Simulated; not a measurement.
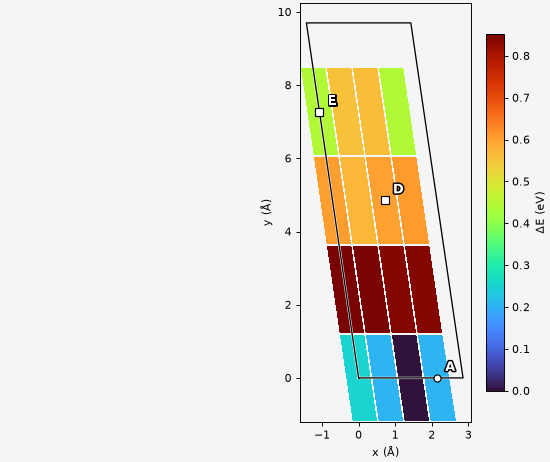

Cl on an Al(101) slab cut from the P6_3/mmc phase, its upper half relaxed before the scan (9 atoms of substrate and one adsorbate in a 1 × 1 cell). Cl is moved over the surface cell; relaxed at each place: the height of the adsorbate's atoms; substrate rigid; the origin of the map has the adsorbate above Al9. Places are given modulo a cell vector. The map is drawn in real space over the plane of the surface. The scan uses a 4 × 4 grid. All energies are given in eV relative to the lowest grid point. The relaxed height changes by up to 1.2 Å between neighbouring points. With one adsorbate in each 1 × 1 cell, its nearest image is 2.9 Å away, so neighbouring adsorbates interact. These are results of an electronic-structure code, DFT PBE, scalar-relativistic, plane waves, PAW, not measurements. Settings: cutoff 420 eV, k-mesh 9×3×1, gaussian smearing 0.1 eV, no spin polarisation.

In the figure: one coloured cell a grid point, the outline of one cell of the plane, lettered points.

### Is A the lowest point of the computed grid?

No. A lies 0.21 eV above the lowest grid point, which is at a bridge site between two Al atoms, (2/4, 0/4) of the cell vectors.

### Rank the lettered points by energy, lowest first.

A (0.21 eV), E (0.44 eV), D (0.60 eV).

PAW datasets: the set soft_1.

Timing: the run behind this (10 atoms in its input) took 40 min of wall time on one thread of Arm Neoverse N1. The command was `dft run input.yaml --threads 1 --pin off --max-ram 3072MiB --backend cpu --events-out ev --progress --plain --runs-dir out`. The host was shared, so the time is rough. The program was a development build.
